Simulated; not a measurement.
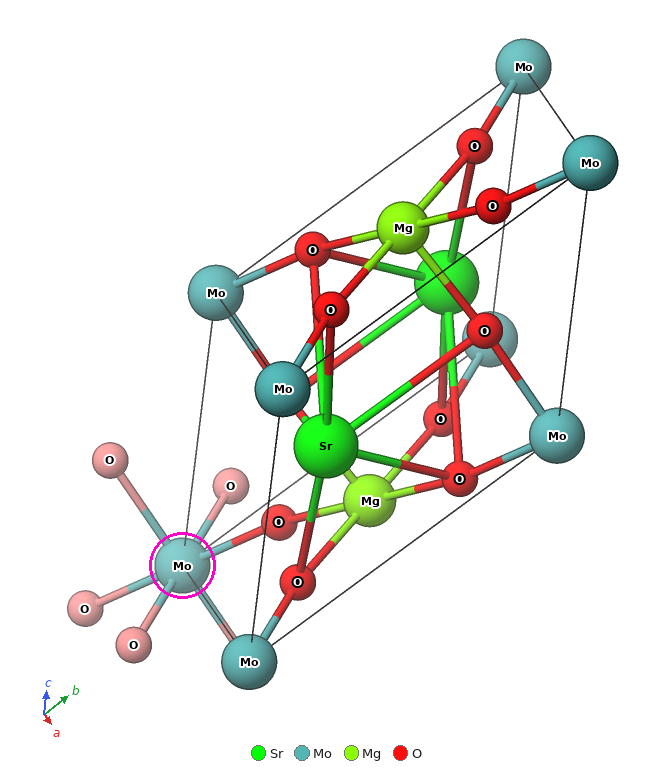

A ball-and-stick rendering, viewed slightly off an axis. The lines enclose the conventional unit cell; boundary atoms appear with their images. The neighbours of the ringed atom that lie outside the box are added in fainter colours.

Edges and angles: a = 5.522 Å, b = 5.523 Å, c = 5.538 Å, α = 60.11°, β = 60.10°, γ = 90.00°.

The composition is Sr2MgMoO6.

Which of the 230 space groups is it?

P-1 (No. 2).

What sits at the ringed site, and what is around it?

It is the only molybdenum atom in the cell, bonded to six O in an octahedral arrangement at about 1.9 Å.

Describe the connectivity.

The bonds build a three-dimensional framework.

Provenance: a structure as deposited in the Crystallography Open Database, scaled to 97.7 % of the listed volume; not relaxed. It was run through an electronic-structure code as a DFT input.

At this level of theory the cell isn't at rest (compressed, at 7 GPa and force components up to 0.8 eV/Å), so its distances can differ from those at equilibrium, the more so the softer the solid.

Timing: the run behind this (10 atoms in its input) needed 86 s of wall time on one thread (processor not recorded). The program was a development build.
